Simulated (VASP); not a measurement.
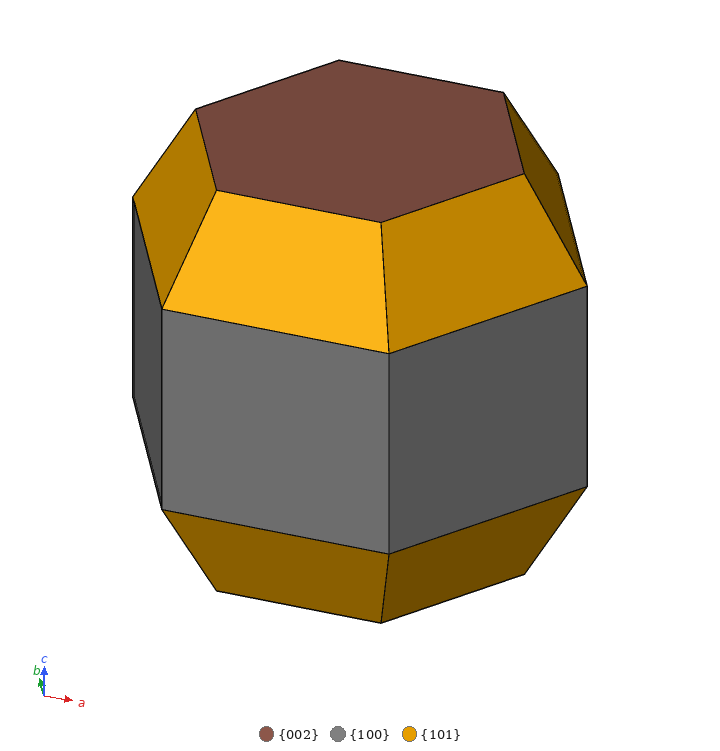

GaAs, space group P6_3mc (No. 186), a = 4.024 Å, b = 4.024 Å, c = 6.627 Å, α = 90.00°, β = 90.00°, γ = 120.00°. The shape was computed with the Donnay–Harker form of the Bravais–Friedel law: planes with larger spacing d grow more slowly and so show as larger faces; centring, glide planes and screw axes halve or divide d. Source: coordinates from a relaxation with VASP Kohn-Sham DFT of a periodic cell, TPSS, VASP PAW PBE potentials, recommended (VASP 6.6.1). Forms under 0.4 % of the area are left out. Forms are taken in the Laue class: a face and its opposite count as one form.

Question: Describe the habit.

Answer: It is roughly equant (blocky). Widths along a, b and c stand as 1.00 : 1.00 : 0.91.

Question: Why is the form written {002} rather than {001}?

Answer: The reflection 001 is extinguished by the screw axis (and also by a glide plane) of P6_3mc: equivalent layers repeat every d/2 = 3.314 Å, and the rule uses that shorter spacing.

Run time: the TPSS cell relaxation behind this (4 atoms in its input) took 20 min on one MPI rank of AMD EPYC 7R13 (Zen 3). Command: `mpirun -np 1 vasp_std > vasp.out`. The host was shared, so the time is rough.
